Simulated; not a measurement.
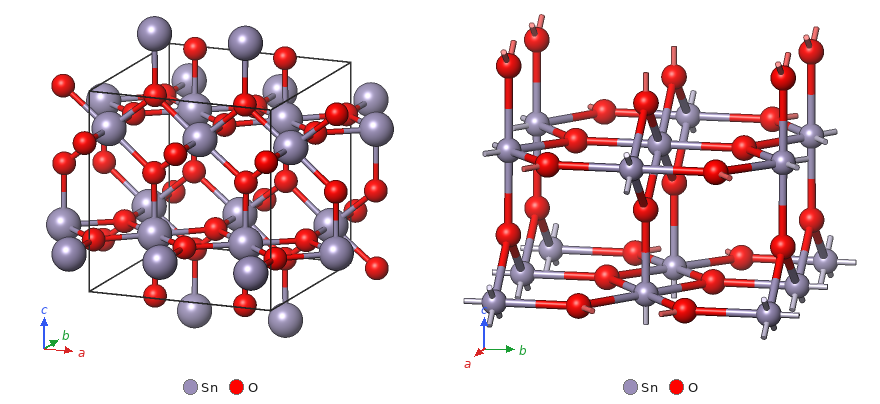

Left: the structure. Right: its underlying net. Nodes are coloured by element. Short stubs are edges that leave the cut-out.

System SnO₂ (space group Imma, No. 74); source of the atomic positions: the input geometry of an electronic-structure calculation (not necessarily at equilibrium).

Bonds are taken as O–Sn below 2.4 Å; no other contact counts. Simplification: prune 0- and 1-connected atoms, fold 2-connected ones into links.

The result is a binodal (3,6)-connected, three-periodic net: O is a 3-connected node; Sn is a 6-connected node, in the ratio 2:1. It is the rtl net, known from rutile. It is a single net, without interpenetration.

```tsv
node	links	point symbol	coordination sequence
O	3	4·6²	3 14 19 62 51 144 99 254
Sn	6	4²·6¹⁰·8³	6 10 38 34 102 74 198 130
```

The PBEsol single point behind this (12 atoms in its input) took 69 s (wall time) on 2 threads of Arm Neoverse N1, with a peak memory of 0.85 GiB. The host was shared with other jobs. The program was a development build.
